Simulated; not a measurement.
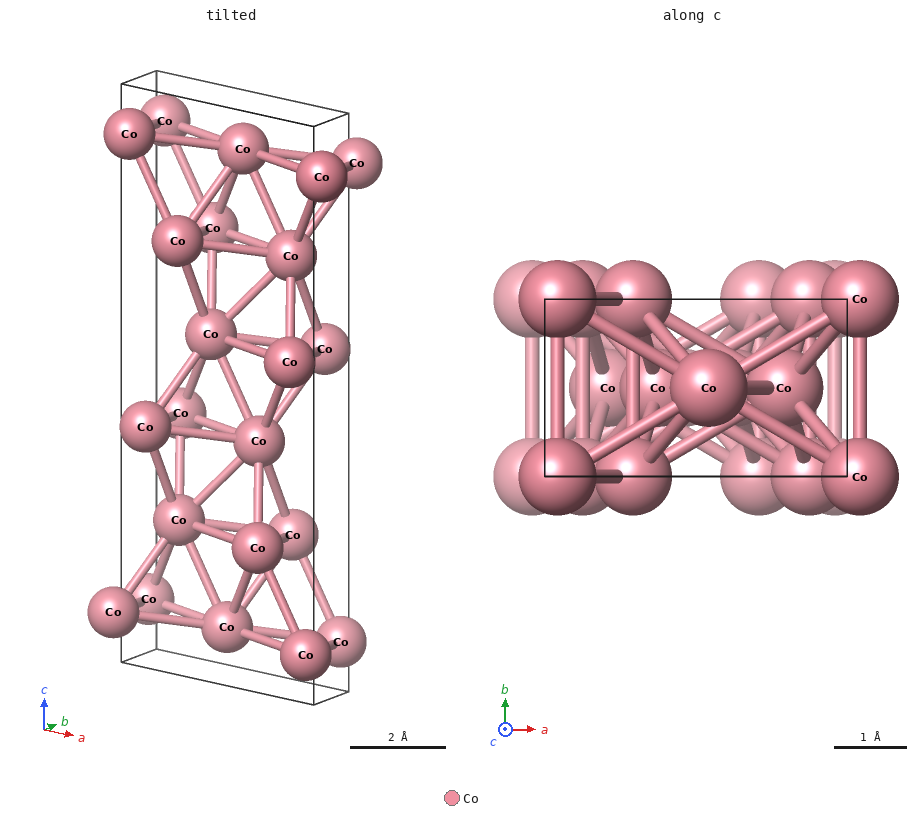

Shown here is a ball-and-stick view of the crystal, taken slightly off an axis and along the c axis. The conventional unit cell is drawn as a box. Cell: a = 4.32 Å, b = 2.49 Å, c = 12.29 Å, α = 90.00°, β = 100.11°, γ = 90.00°.

The cell started as a structure listed in the Materials Project. The cell was then strained or its atoms displaced on purpose. The program was used for an electronic-structure calculation on it.

**What is this?**

The element is cobalt. The structure has C2/m (No. 12) symmetry and a base-centred monoclinic lattice. The cell holds twelve atoms. With all contacts inside bonding distance counted, the coordination numbers are Co 12.

All computed values are from DFT PBE, scalar-relativistic, plane waves, PAW. Settings: E_cut = 420 eV, k-points about 0.11 Å⁻¹ apart, Gaussian smearing of 0.15 eV, collinear spins.

**Which atoms carry magnetic moments in this run, and how do they order?**

The state reached is ferromagnetic. Sizes: Co 1.7 μB; net moment 9.7 μB in the run's cell of 6 atoms.

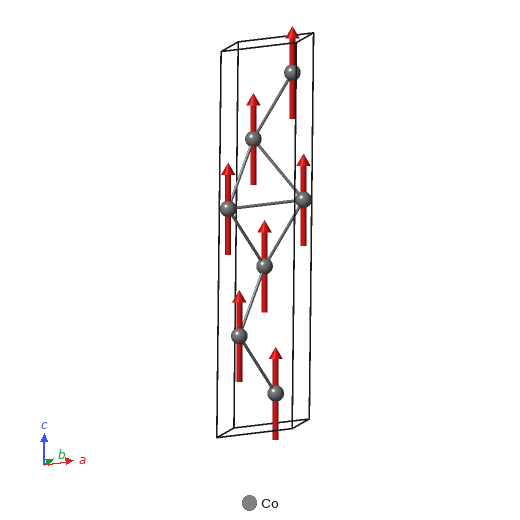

Site moments above 0.25 μB as arrows, small induced ones on non-metal atoms left out (red along the largest or up, blue against, purple across). The run's cell of 6 atoms is drawn in a reduced setting, so axes and origin can differ from the first picture.

**What does the calculation say: metal or gapped?**

A metal: bands cross the Fermi level.

**Does this geometry sit at a stationary point of the energy?**

No. The largest force is 1.47 eV/Å, on Co. The pressure is 2.8 GPa. The stress isn't hydrostatic: its largest component is 6.7 GPa in size.

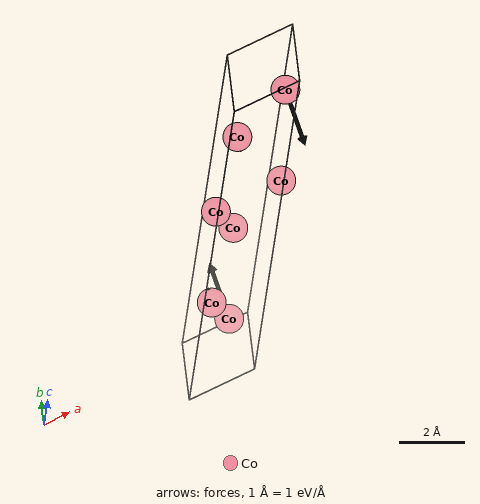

The forces as arrows. The run's cell of 6 atoms is drawn in a reduced setting, so axes and origin can differ from the first picture.

Time and hardware: the PBE single point behind this (6 atoms in its input) took 2.7 min on 2 threads of AMD EPYC 9R45 (Zen 5), with a peak memory of 4.3 GiB. Launch command: `dft run input.yaml --threads 2 --pin off --max-ram 5120MiB --backend cpu --events-out ev --progress --plain --runs-dir out`. The host was shared with other jobs. The program was a development build.
